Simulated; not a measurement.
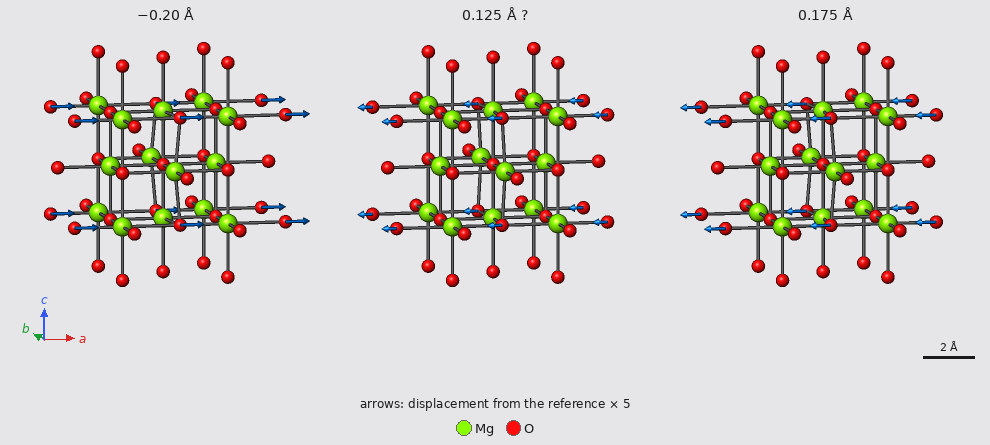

Crystalline MgO (Fm-3m): an O atom (one in each cell of 8 atoms) is moved towards the nearest copy of atom 1 (Mg) at 2.127 Å, all else fixed. A ball-and-stick model of the cell of the calculation, seen slightly off an axis. Blue arrows: displacements from the reference.

These are results of DFT PBE, scalar-relativistic, plane waves, PAW, not measurements. Settings: plane-wave cutoff 420 eV; k-point mesh 6 × 6 × 6; occupations gaussian; smearing width 0.05 eV; no spin polarisation. Energies (free energies at the smearing named) are counted from the relaxed crystal.

| displacement (Å) | ΔE (meV/cell) |
| --- | --- |
| −0.200 | 213.4 |
| −0.100 | 50.7 |
| 0.000 | 0.0 |
| 0.025 | 3.1 |
| 0.050 | 12.5 |
| 0.075 | 28.3 |
| 0.125 | ? |
| 0.150 | 116.6 |
| 0.175 | 160.9 |

Fill in the missing row.

Answer. A straight line between the two neighbours gives 87.2 meV/cell. A cubic through the four nearest rows (0.050, 0.075, 0.150, 0.175) gives, with Lagrange weights, (−0.2000)(12.5) + (0.5000)(28.3) + (1.0000)(116.6) + (−0.3000)(160.9) = 80.0 meV/cell. The calculation gives 80.0 meV/cell, so the cubic is right to the digits shown and the straight line 7.2 meV/cell too high, as the curve bends upwards here.

The whole profile:

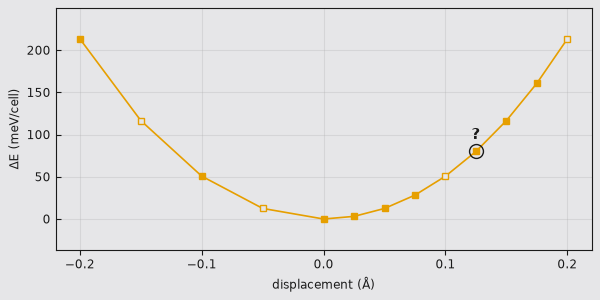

Timing: 9 of the runs behind this (PBE single point; inputs of 8 atoms) took 7.1 to 22 s of wall time each (median 15 s), on one thread of Arm Neoverse N1. Launch command: `dft run input.yaml --threads 1 --pin off --max-ram 2560MiB --backend cpu --events-out ev --progress --plain --runs-dir out`. The hosts were shared with other jobs. The program was a development build.
